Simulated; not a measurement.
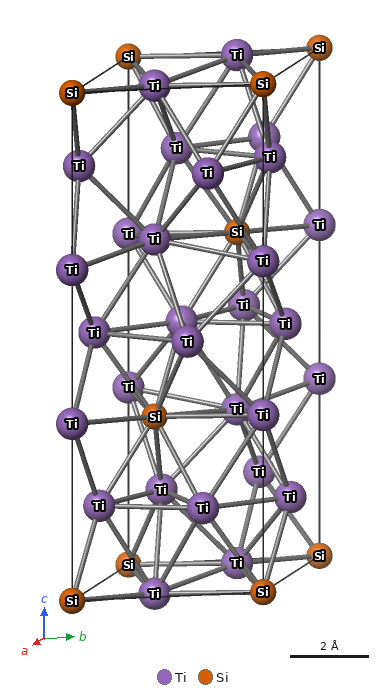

Ball-and-stick drawing of the structure, looking slightly off an axis. Lines trace the edges of the conventional unit cell. Cell: a = 5.05 Å, b = 5.05 Å, c = 13.32 Å, α = 90.00°, β = 90.00°, γ = 120.00°.

Origin of the cell: a structure listed in the Materials Project. Earlier steps of the study may have refined or changed the cell and positions. It was run through an electronic-structure code as a DFT input.

What can be read from this drawing?

Answer. Formula: Ti5Si. The atoms follow space group R32 (No. 155); the Bravais lattice is rhombohedral (trigonal R). With Z = 3, the cell contains 15 Ti, 3 Si. By contacts within bonding range, the coordination numbers are Ti 10 to 12 (mean 10.8) and Si 12. Some metal-metal contacts may not be counted.

Calculation details: unnamed code, DFT PBE, scalar-relativistic, plane waves, PAW; E_cut = 420 eV, k-points about 0.13 Å⁻¹ apart, Gaussian smearing of 0.1 eV, no spin polarisation.

Classify it as metallic or gapped, with the value.

Answer. No gap: in this calculation bands cross the Fermi level.

How charged are the atoms, by the Bader scheme?

Answer. Ti +0.24 to +0.53 e; Si -1.77 e.

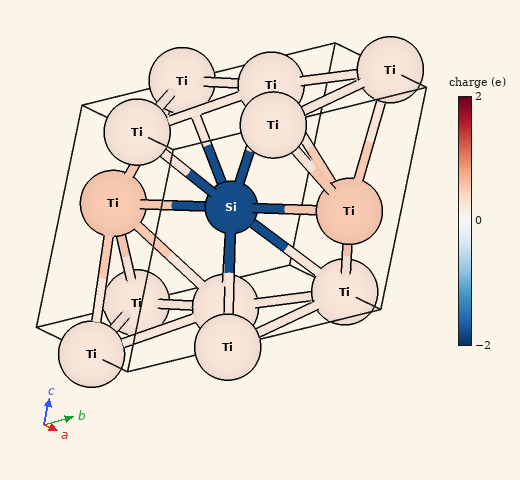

The atoms coloured by those charges. The run's cell of 6 atoms is drawn in a reduced setting, so axes and origin can differ from the first picture.

Does the calculation find this structure at rest?

Answer. Yes. All forces vanish to within 0.01 eV/Å. The pressure is 0.0 GPa, close to zero.

Timing: a run of the PBE single point behind this (6 atoms in its input) took 6.8 min of wall time on one thread of Arm Neoverse V1, with a peak memory of 1.5 GiB. Command: `dft run input.yaml --threads 1 --pin off --max-ram 2560MiB --backend cpu --events-out ev --progress --plain --runs-dir out`. The host was shared, and the program was a development build.
